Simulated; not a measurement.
**Single-point calculation of GaP**

The run: single-point calculation of GaP (I-4m2, 2 atoms in the cell). Method and program: DFT r2SCAN, scalar-relativistic, plane waves, PAW, no spin polarisation.

The structure derives from an entry of the Crystallography Open Database. It belongs to a series of runs on one base structure; here: strain -0.0500 x Voigt [0, 0, 1, 0, 0, 0], atoms carried along. Figures and captions count atoms from 1; the log counts them from 0 in places.

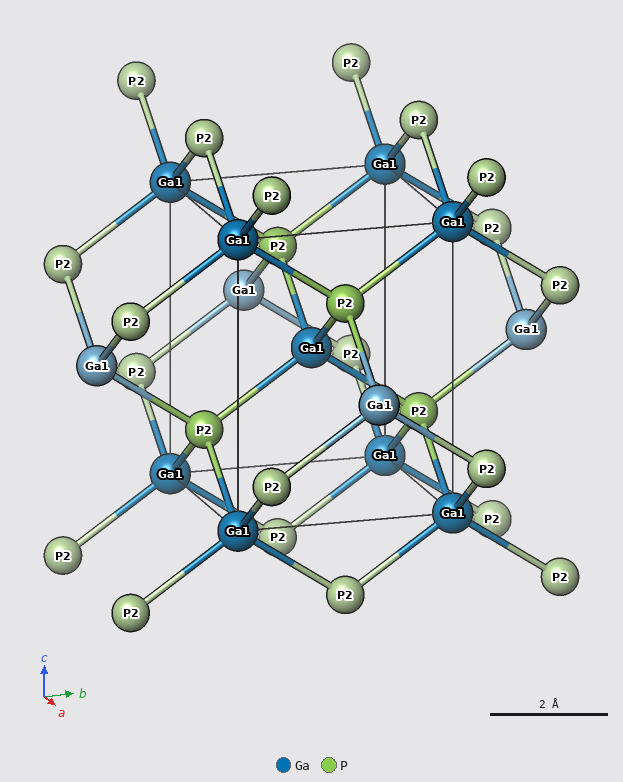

Fig. 1: The structure as given in the input (ball-and-stick view of the cell 2 times as large as that of the calculation, set on its symmetry axes, seen slightly off an axis; neighbours outside the cell are drawn fainter; atoms are numbered from 1 in the order of the input). An atom can appear more than once, as a periodic image.

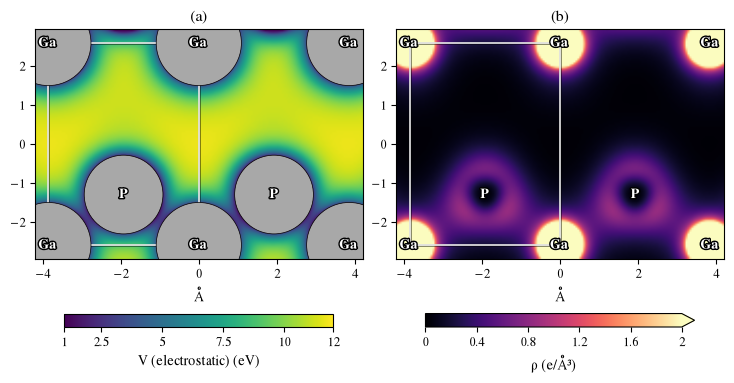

Fig. 2: (a) electrostatic potential energy of an electron; (b) valence charge density (pseudo) on the (010) plane of the conventional cell. Grey discs, where drawn, cover atomic cores. The section cuts through Ga and P sites. Ga–P (2.32 Å): ρ is about 0.59 e/Å³ halfway. Away from the nuclei the density in this plane falls to 0.02 e/Å³ at its lowest. Outside the cores the potential energy rises away from the atoms and is highest about 2.3 Å from the nearest atoms; outside the discs it spans about 10 eV, and its zero is arbitrary. The plotted fields are those of the smooth pseudo-waves, so they aren't physical inside the PAW spheres.

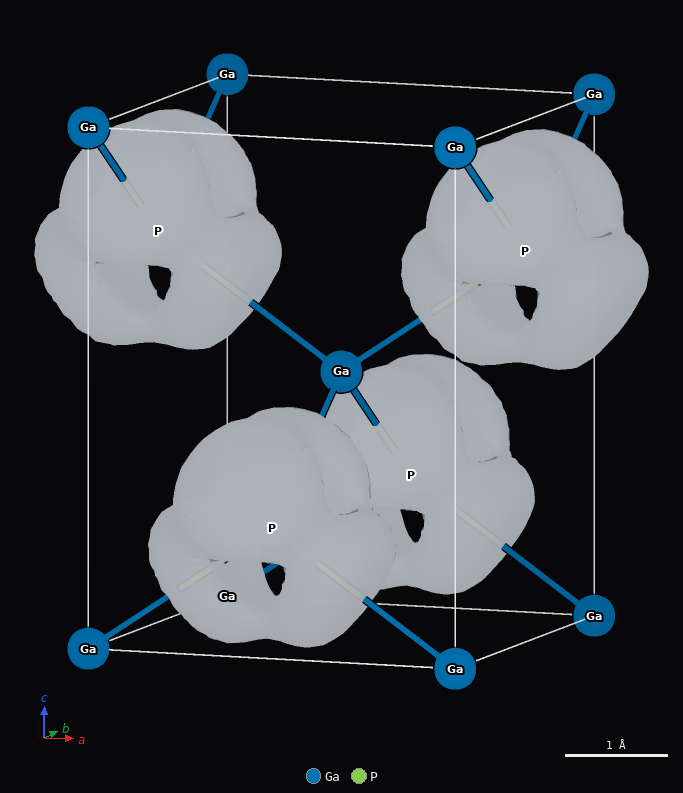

Fig. 3: Isosurface of the electron localisation function at 0.75 (grey), seen slightly off an axis. Core shells and regions of very low density are left out. Sticks mark near contacts. The outline is the cell set on symmetry axes. Values along some short contacts: Ga–P (2.32 Å): the ELF is about 0.80 at the midpoint.

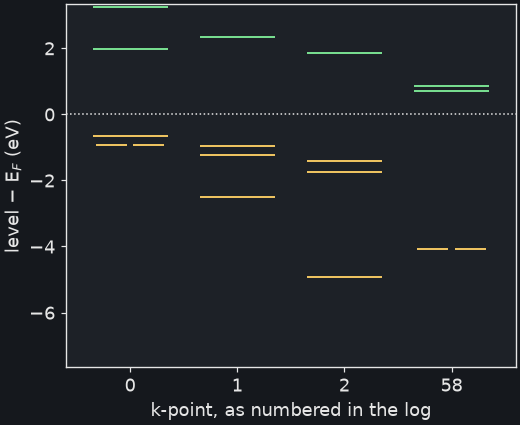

Fig. 4: Kohn–Sham levels near the Fermi level (dotted) at the few k-points that the log prints; levels within 0.02 eV of each other stand side by side. Among these points the highest filled and lowest empty levels are 1.35 eV apart; the gap on the full mesh, 1.29 eV, has an edge at a point that isn't printed.

These pictures come from the run below.

### The input
```yaml
crystal:
  lattice:
    - [0.0, 2.72525, 2.5889875]
    - [2.72525, 0.0, 2.5889875]
    - [2.72525, 2.72525, 0.0]
  atoms:
    - { symbol: Ga, position: [0.0, 0.0, 0.0] }
    - { symbol: P, position: [0.75, 0.75, 0.75] }
basis:
  ecutwfc: 500
kpoints:
  mp_grid: { grid: [8, 8, 8] }
hamiltonian:
  xc: r2scan
scf:
  occupations: { method: gaussian, width: 0.05 }
output:
  forces: true
  stress: true
  eigenvalues: true
  write_density: true
  write_potential: true
  elf: true
  volumetric_format: npy
```

Launch command:
```bash
dft run input.yaml --threads 1 --pin off --max-ram 2560MiB --backend cpu --events-out ev --progress --plain --runs-dir out
```

### The program's output
```
Engine: dft, x86_64-unknown-linux-gnu
Pseudopotentials: kind: paw
Pseudopotential: Ga, paw, valence charge 13, recommended cutoff 500 eV (meta_gga), Ga.paw
Pseudopotential: P, paw, valence charge 5, recommended cutoff 500 eV (meta_gga), P.paw
Functional definition: r2SCAN
  parameter k0 = 0.174
  parameter k1 = 0.065
  parameter a1 = 4.9479
  exchange = r2scan_x(k0 = k0, k1 = k1, a1 = a1)
  correlation = r2scan_c
Crystal: 2 atoms, lattice volume = 38.457 Å³
Basis set: ecut = 500 eV, 941 PW (Γ), exchange–correlation on 120×120×120 points (64 copies of the dense FFT grid, shifted against one another)
Bands: 13, of which v1, the nominal top of the filled ones, is band 9 counted from 1 (8 counted from 0)
Symmetry: 8 space group operations
Space group: I-4m2 (ITA 119), of the structure as read, at distance tolerance 3.4e-5 Å
k-points: 59 of 512 (time reversal used)
Non-local potential: Ga, projectors of the file, l = 0: 2, l = 1: 2, l = 2: 3, l = 3: 1
Non-local potential: P, projectors of the file, l = 0: 2, l = 1: 2, l = 2: 2
PAW form: soft (Blöchl's): semilocal exchange-correlation on the pseudo side does not see the compensation charge
PAW frozen core: Ga, regenerated for the run's functional (the file was generated under x = pbe(κ = 0.804, μ = 0.2195149727645171), c = pbe(β = 0.06672455060314922))
PAW frozen core: P, regenerated for the run's functional (the file was generated under x = pbe(κ = 0.804, μ = 0.2195149727645171), c = pbe(β = 0.06672455060314922))
PAW one-centre angular grid: Ga, 590 points (default); XC on 160 Gauss nodes
PAW one-centre angular grid: P, 302 points (default); XC on 160 Gauss nodes
Initial density: superposition of atomic densities (neutral atoms: chi_scale 0, normalization atom), corrected by the library's trained network
Initial wavefunctions: pseudopotential atomic-orbital guess
Functional: x = r2scan, c = r2scan; τ floored in thin density (d = 2e-4 eV/Å³)
SCF iter   1: F=—  HF=-4550.423464 eV  |F-HF|=—  |Δ(HF+E_count)|=         —  Δρ=8.82e-3  dr2=1.79e-2  dr2_τ=9.07e-3  ethr=1.77e-3  ⟨swp⟩=6.1  Hψ=5050  notcnv=0
preconditioner: auto → none  [insulator: Δε(μ)=1.217 eV  Ē_g=16.635 eV  σ=0.050 eV  W_gap=1.00  n_scr=12 (ndim 8)  ℏωp=25.4 eV  f_vac=0.007  D(μ)=0.00/eV (n_scr^D=0)  ε∞_Penn≈3.3]
SCF iter   2: F=—  HF=-4550.437072 eV  |F-HF|=—  |Δ(HF+E_count)|=   1.36e-2  Δρ=2.48e-3  dr2=3.14e-3  dr2_τ=1.01e-4  ethr=9.95e-5  ⟨swp⟩=2.6  Hψ=2080  notcnv=0
SCF iter   3: F=—  HF=-4550.435403 eV  |F-HF|=—  |Δ(HF+E_count)|=   1.67e-3  Δρ=1.70e-3  dr2=4.75e-4  dr2_τ=7.41e-6  ethr=1.74e-5  ⟨swp⟩=2.0  Hψ=1532  notcnv=0
SCF iter   4: F=—  HF=-4550.435645 eV  |F-HF|=—  |Δ(HF+E_count)|=   2.42e-4  Δρ=3.04e-4  dr2=5.72e-5  dr2_τ=6.55e-7  ethr=2.64e-6  ⟨swp⟩=2.7  Hψ=1270  notcnv=0
SCF iter   5: F=—  HF=-4550.435633 eV  |F-HF|=—  |Δ(HF+E_count)|=   1.16e-5  Δρ=1.14e-4  dr2=4.78e-6  dr2_τ=4.31e-8  ethr=3.18e-7  ⟨swp⟩=2.3  Hψ=964  notcnv=0
SCF iter   6: F=-4550.435632 eV  HF=-4550.435632 eV  |F-HF|=8.69e-8  |Δ(HF+E_count)|=   1.17e-6  Δρ=1.23e-5  dr2=6.86e-8  dr2_τ=4.47e-9  ethr=5.56e-10  ⟨swp⟩=10.8  Hψ=7096  notcnv=0
SCF 1 converged in 6 iterations: F = -4550.435632 eV  dr2 = 6.86e-8
  greatest PAW one-centre occupation: 0.993 electrons in one spin orbital (limit 2), on the Ga atom at site 0 (counted from 0), in its partial waves of l = 2
SCF converged after 6 iterations
Free energy (F): -4550.435632 eV
Harris-Foulkes:  -4550.435632 eV  (|F-HF|=8.69e-8)
Internal energy: -4550.435632 eV  (E = F + TS)
E sigma→0 (E₀):  -4550.435632 eV
Fermi energy:    8.406700 eV
--- Per-component energies (eV) ---
  E_band       = -57.903654
  E_kinetic    = 187.187183
  E_local      = -2167.405346  (includes V_loc(G=0)·N_el)
  E_nonlocal   = 460.415522
  E_hartree    = 1007.025205
  E_xc         = -121.877115
  E_vxc        = -126.072595  (∫ρ·V_xc dr)
  E_paw        = -2579.389341  (= ΣΔE_a)
  E_vpaw       = -432.147074  (= ΣTr[D̂ρ^β])
  E_aug_tail   = -0.000045  (compensation charges beyond the density's cutoff)
  E_vtau       = 6.062670  (kinetic-family band-sum trace: ∫τ·v_τ [+ j·A + Jᵃ·Aᵃ] dr)
  E_ewald      = -1335.647782
  E_core_change = -0.743912  (= ΣΔE_core)
  E_smearing   = -0.000000  (= −TS)
  E_closure    = -0.000000  (closes the sum)
  Σ components = -4550.435632   (vs F -4550.435632, Δ=0.00e0)
--- Forces (eV/Å), atoms counted from 1 ---
  atom   1  Ga    -0.00000000     0.00000000     0.00000000
  atom   2  P      0.00000000     0.00000000    -0.00000000
  max |Σ_I F_I| component: 5.55e-17 eV/Å
--- Stress (GPa, compression-positive) ---
        3.745312      -0.000000       0.000000
       -0.000000       3.745312       0.000000
        0.000000       0.000000       7.558509
  P = ⅓ Tr σ = 5.0164 GPa (50.164 kbar)
--- Band table (eV; the first three rows and the last of 59) ---
  k-point 0: bands = ["-7.5178", "-7.5178", "-7.5027", "-7.3879", "-7.3800", "-5.8606", "7.4732", "7.4732", "7.7640", "10.3759", "11.6636", "11.7825", "11.7825"]
  k-point 1: bands = ["-7.5354", "-7.5118", "-7.5009", "-7.3883", "-7.3794", "-5.6309", "5.9177", "7.1901", "7.4407", "10.7331", "12.0653", "12.1541", "12.6319"]
  k-point 2: bands = ["-7.5782", "-7.4989", "-7.4893", "-7.3880", "-7.3760", "-4.9850", "3.4774", "6.6587", "6.9991", "10.2652", "12.5824", "12.7505", "14.7743"]
  k-point 58: bands = ["-7.6703", "-7.4410", "-7.4312", "-7.4312", "-7.3471", "-2.3358", "0.6067", "4.3271", "4.3271", "9.1186", "9.2601", "19.2272", "19.2272"]
```

### Results in brief

| quantity | value |
| --- | --- |
| outcome | converged |
| space group (tolerance 0.01 Å) | I-4m2 (119) |
| electrons treated | 18 |
| free energy | −4550.4356 eV |
| Fermi energy | 8.407 eV |
| gap on the k-point mesh | 1.29 eV |
| pressure | 5.02 GPa |
| largest force (length of the vector) | under 0.001 eV/Å |
| hardware | 1 thread of Intel Xeon @ 2.50GHz (Skylake/Cascade Lake), 189 GiB of memory available, shared host |
| wall time | 15 s |
| peak memory | 0.47 GiB |
